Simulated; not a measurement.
Take the following structure.

```cif
data_structure
_symmetry_space_group_name_H-M 'F m -3 m'
_symmetry_Int_Tables_number 225
_cell_length_a 4.1673
_cell_length_b 4.1673
_cell_length_c 4.1673
_cell_angle_alpha 90.000
_cell_angle_beta 90.000
_cell_angle_gamma 90.000
_cell_volume 72.37
loop_
_atom_site_label
_atom_site_type_symbol
_atom_site_symmetry_multiplicity
_atom_site_Wyckoff_symbol
_atom_site_fract_x
_atom_site_fract_y
_atom_site_fract_z
_atom_site_occupancy
Co1 Co 4 a 0.00000 0.00000 0.00000 1
O1 O 4 b 0.50000 0.00000 0.00000 1
```

Question: What crystal do these data define?

Answer: Formula: CoO. Space group Fm-3m (No. 225), lattice face-centred cubic. Type of structure: rock salt (NaCl type). It has 8 atoms to the cell (4 Co, 4 O). Co bonds to six O in an octahedral arrangement at 2.08 Å. Each O has six Co in an octahedral arrangement at 2.08 Å. The bonds build a three-dimensional framework.

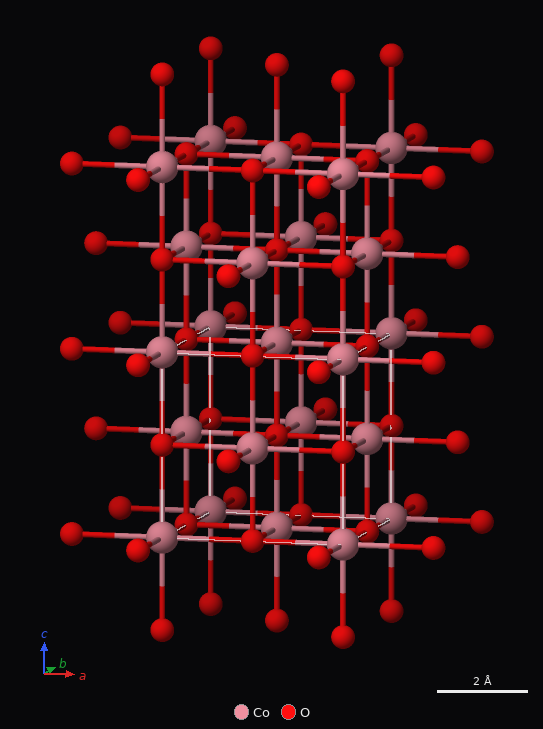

This ball-and-stick model is shown slightly off an axis. Shown are 1×1×2 repeats of the conventional unit cell, one of them outlined in solid lines. Some atoms of the next cells are drawn as well. Colours: cobalt pink, oxygen red.

Its origin is a structure as deposited in the Crystallography Open Database. Relaxation method: unnamed code, DFT PBEsol, scalar-relativistic, plane waves, PAW.

Run time: the PBEsol cell relaxation behind this (2 atoms in its input) took 3.5 min on one thread of Intel Xeon at 2.7 GHz, with a peak memory of 0.7 GiB. The command was `dft run input.yaml --threads 1 --pin off --max-ram 2560MiB --backend cpu --events-out ev --progress --plain --runs-dir out`. The host was shared with other jobs. The program was a development build.
